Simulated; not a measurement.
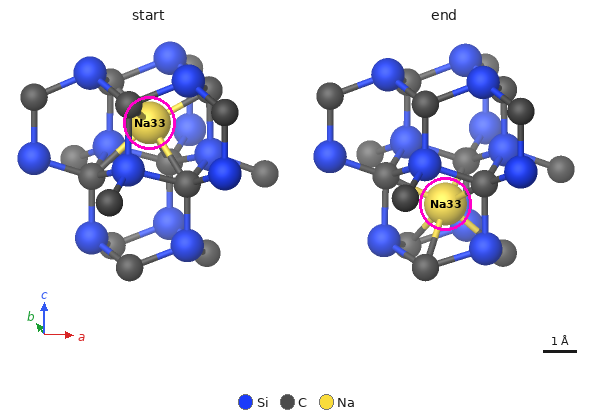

The two relaxed end points of a path for a defect cell of composition NaSi$_{16}$C$_{16}$ (cell charge +1) (33 atoms in the cell). Style: ball-and-stick. Shown: the atoms within 4.3 Å of the middle of the path, slightly off an axis. The moving atom is ringed, with any periodic copies. Bonds to atoms that aren't drawn are left out.

Method: DFT PBE, scalar-relativistic, plane waves, PAW.

Set-up: plane-wave cutoff 420 eV; k-point mesh 2 × 2 × 2; Gaussian smearing 0.02 eV; 5 movable images; climbing image.

### Predict the minimum-energy path and its barrier.

The two ends have the same energy, and the highest point, image 3, lies 4.20 eV above the start. The Na atom travels furthest, 2.54 Å from end to end, along −c, on a straight line. At the highest image its nearest neighbour (C) is 1.93 Å away, against 2.07 Å at the start, and the surrounding atoms stand up to 0.15 Å off the mean of their end positions. The band is converged.

Energies of the converged images:

```csv
image,path (Å),E (eV)
0,0.00,0.000
1,0.45,1.028
2,0.89,3.124
3,1.34,4.202
4,1.78,3.088
5,2.23,0.962
6,2.67,0.000
```

The geometry at the top of the path:

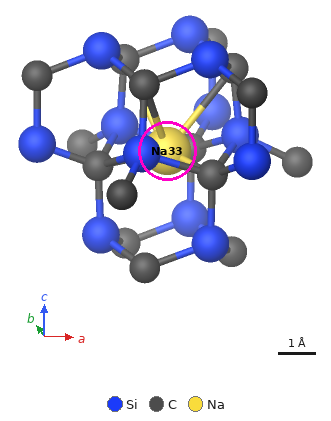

Limits of the set-up: the periodic images lie only 6.2 Å apart, so the values are limited by the cell's size; the cell is charged, on a uniform background, and energies carry no finite-size correction.

The run took 2.8 min on 4 threads of Arm Neoverse V1, with other jobs on the host, peak memory 2.1 GiB.
